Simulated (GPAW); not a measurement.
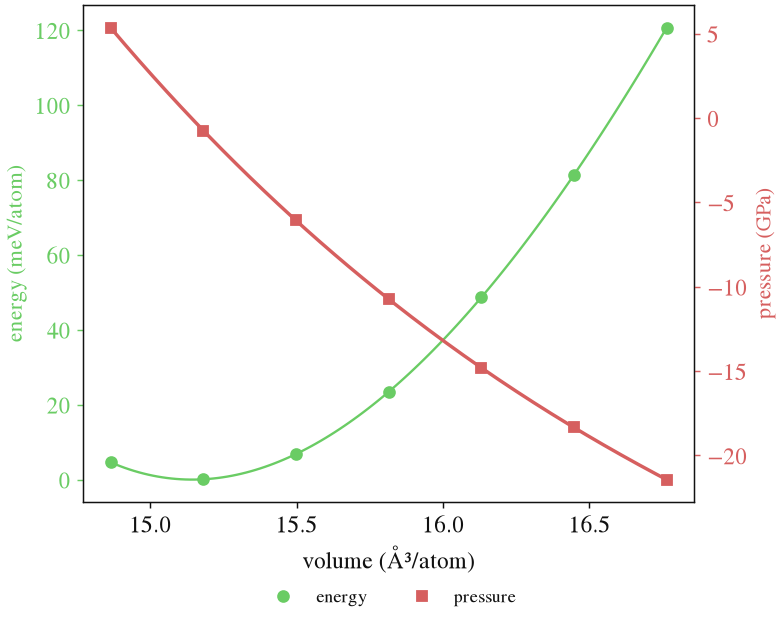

The picture above shows the energy and pressure against volume for Pt, space group P6_3/mmc (No. 194).

Cell as given: a = 2.761 Å, b = 2.761 Å, c = 4.792 Å, α = 90.00°, β = 90.00°, γ = 120.00°; 2 atoms.

Computed with GPAW 26.7.0: PAW DFT in plane waves, on a grid or in atomic orbitals, no spin polarisation; energies at scaled volumes of the given cell, shape and fractions fixed, counted from the fit's minimum, third-order Birch-Murnaghan fit. Level: PBEsol.

k mesh 11×11×6; occupations Fermi–Dirac; smearing width 0.05 eV; potentials PAW data sets made by gpaw setup for the functional; wave cutoff 600 eV; program settings basis pw.

Tabulate the plotted points.

```csv
volume (Å³/atom),energy (meV/atom),pressure (GPa)
14.87,5,5.35
15.18,0,-0.74
15.50,7,-6.07
15.81,23,-10.73
16.13,49,-14.80
16.45,81,-18.34
16.76,121,-21.43
```

Keep in mind: spin-orbit coupling left out, heavy elements; shape and atomic fractions are frozen while scaling, which makes layered, chain and framework solids too stiff.

Run time: the PBEsol equation of state behind this (2 atoms in its input) needed 3.9 min on one thread of Arm Neoverse V2. The host was shared with other jobs.
